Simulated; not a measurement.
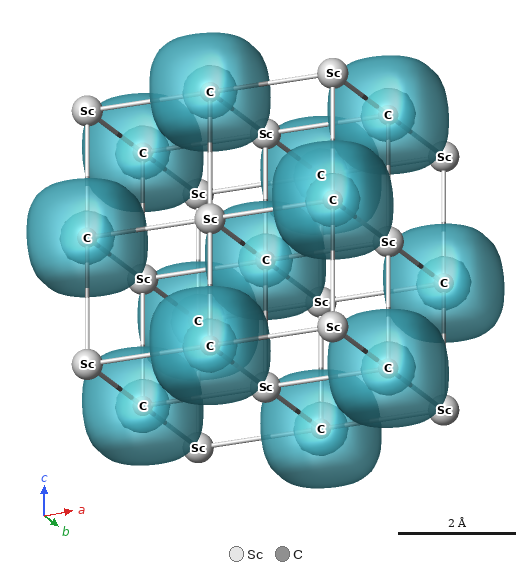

*ScC. Isosurface of the ELF at 0.65 (cyan), seen at an oblique angle. Core shells and regions of very low density are left out. Sticks mark near contacts.*

Space group Fm-3m; computed without spin polarisation.

The calculation used an electronic-structure code, DFT PBEsol, scalar-relativistic, plane waves, PAW.

Core electrons are frozen (PAW), and the valence fields are smoothed inside the atomic spheres.

Describe the localisation domains.

At this value the surface marks out four regions wrapped around C (the valence shell of each), counted in one cell of 8 atoms. Any copies at cell faces, edges or corners count once. Profiles from the grid: Sc–C (2.32 Å): the ELF peaks at about 0.80 in the valence shell of C, 0.7 Å from its nucleus, and is about 0.25 at the midpoint.

Run time: the PBEsol cell relaxation behind this (2 atoms in its input) needed 4.8 s (wall time) on one thread of Intel Xeon 6975P-C (Granite Rapids), with a peak memory of 0.4 GiB. The host was shared, so the time is rough. The program was a development build.
